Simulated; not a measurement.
The structure in question:

```xyz
6
Lattice="3.9700 0.0000 0.0000 -1.9850 3.4381 0.0000 0.0000 0.0000 13.1012" Properties=species:S:1:pos:R:3 pbc="T T T"
Cd    1.9850    1.1460   11.4634
Cd    0.0000    2.2921    4.9128
Br    0.0000    0.0000    9.9105
Br    0.0000    0.0000    3.3599
Br    0.0000    2.2921   13.0166
Br    1.9850    1.1460    6.4661
```

> Give a crystallographic description of this input.

Chemical formula CdBr2. The lattice is primitive hexagonal and the space group P6_3mc (No. 186). There are 6 atoms in the cell: 2 Cd, 4 Br. The polyhedra are CdBr6 octahedra; they share edges. Cd is coordinated by six Br in an octahedral arrangement at 2.77 Å. The coordination shell of Br holds three Cd in a trigonal pyramidal arrangement at 2.77 Å. The bonds build CdBr2 layers parallel to (001).

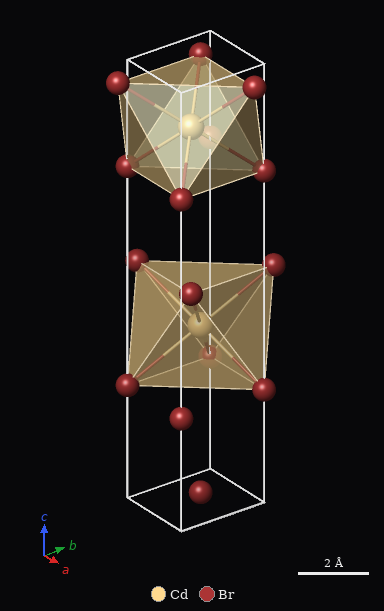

Polyhedral representation of a periodic structure, projected slightly off an axis. The conventional unit cell is outlined; an atom on or near a face, edge or corner is repeated at each equivalent position. Some atoms of the next cells are drawn as well.

The cell started as a structure listed in the Materials Project. A relaxation with DFT, PBEsol, plane waves, PAW gave the geometry drawn.

The PBEsol relaxation behind this (6 atoms in its input) took 17 s (wall time) on 2 threads of AMD EPYC 7R13 (Zen 3), with a peak memory of 0.63 GiB. The command was `dft run input.yaml --threads 2 --pin off --max-ram 20275MiB --backend cpu --events-out ev --progress --plain --runs-dir out`. The host was shared, and the program was a development build.
